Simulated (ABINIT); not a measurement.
NbC

```
Nb C
1.0
     4.46910    0.00000    0.00000
     0.00000    4.46910    0.00000
     0.00000    0.00000    4.46910
Nb C
4 4
Direct
  0.00000 0.00000 0.00000
  0.50000 0.50000 0.00000
  0.50000 0.00000 0.50000
  0.00000 0.50000 0.50000
  0.50000 0.00000 0.00000
  0.00000 0.50000 0.00000
  0.00000 0.00000 0.50000
  0.50000 0.50000 0.50000
```

Space group Fm-3m; computed pressure about 4 GPa in this cell.

All numbers below come from ABINIT Kohn-Sham DFT of a periodic cell, PBE, JTH PAW PBE v2.0 (ABINIT).

Predict the valence pseudo-density between the atoms.

Nb–C (2.23 Å): the density is about 0.56 e/Å³ at the midpoint.

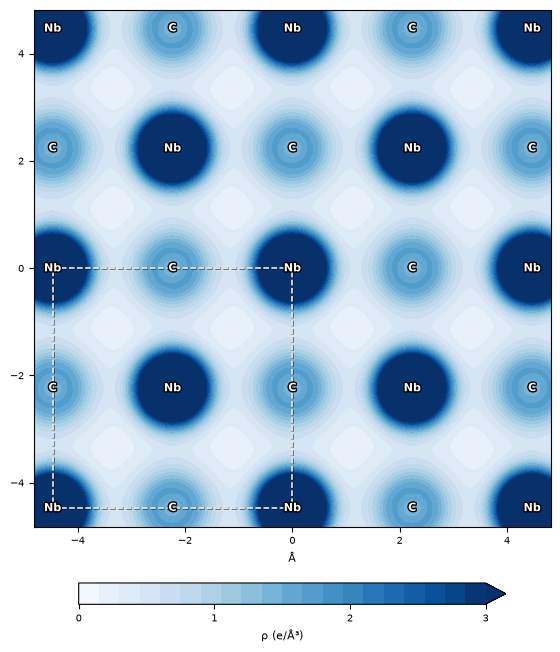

Computed valence pseudo-density on the (100) plane of the conventional cell. 

In a PAW calculation such maps are meaningful between the atoms, not at the nuclei.

Time and hardware: the PBE single point behind this (2 atoms in its input) took 3.7 s on one thread of Intel Xeon 6975P-C (Granite Rapids). The command was `abinit run.abi > log 2>&1`. The host was shared with other jobs, which can slow a run.
